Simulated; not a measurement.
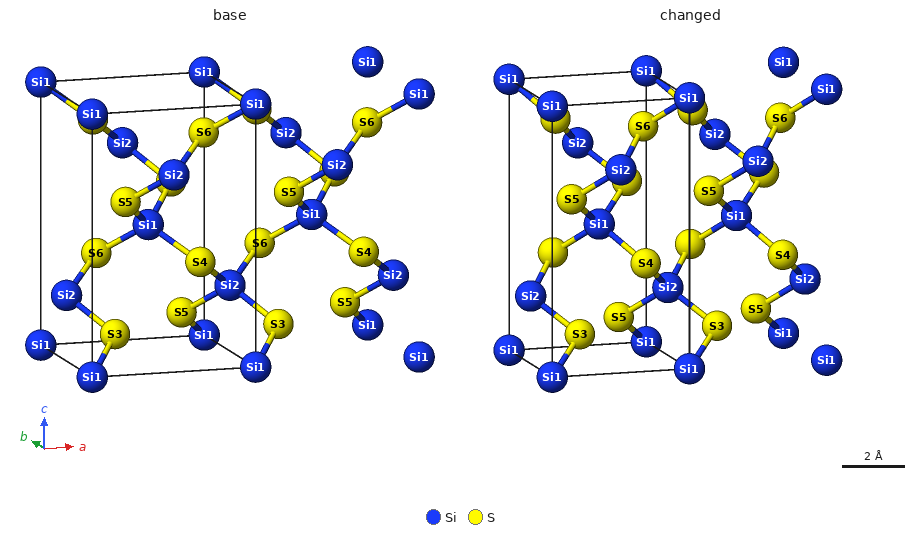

Left: solid SiS2 (set up in I-42d). Right: the same structure after one change, at the same scale. A ball-and-stick model of the conventional cell (2 times the calculation's cell), repeated 2 × 1 × 1 with one cell outlined, seen slightly off an axis. Lengths and directions refer to the drawn axes.

The calculation used DFT r2SCAN, scalar-relativistic, plane waves, PAW. (plane-wave cutoff 500 eV; occupations gaussian; smearing width 0.02 eV; no spin polarisation) The k-mesh is chosen for each cell (6×6×6, 8×8×8).

The crystal is put under a hydrostatic pressure of 20 GPa. Cell and atoms are relaxed at that pressure.

Q: And its effect?

A: Energy change: +270 meV per atom. (The two runs use different k-meshes.) Pressure: 0.0 GPa before, 20.0 GPa after. The gap on the k-mesh: 3.53 eV before, 1.89 eV after. Cell: a = b 5.554 → 4.662 Å (−16.1 %), c 8.697 → 8.958 Å (+3.0 %). Volume −27.4 %. The largest moves relative to the cell, 0.29 Å, are those of S3, S4, S5 and S6. S3 goes along +a. Si stays in place. Among the bonded contacts that change: S–Si 2.138 → 2.077 Å. The space group stays I-42d (No. 122).

Run times: of two of the runs behind this (inputs of 6 atoms), the shorter took 63 s of wall time and the longer 3.1 min, on 1 to 2 threads of Arm Neoverse V1 or Arm Neoverse V2. Among them: r2SCAN cell relaxation, 63 s on 2 threads. The hosts were shared, and the program was a development build.
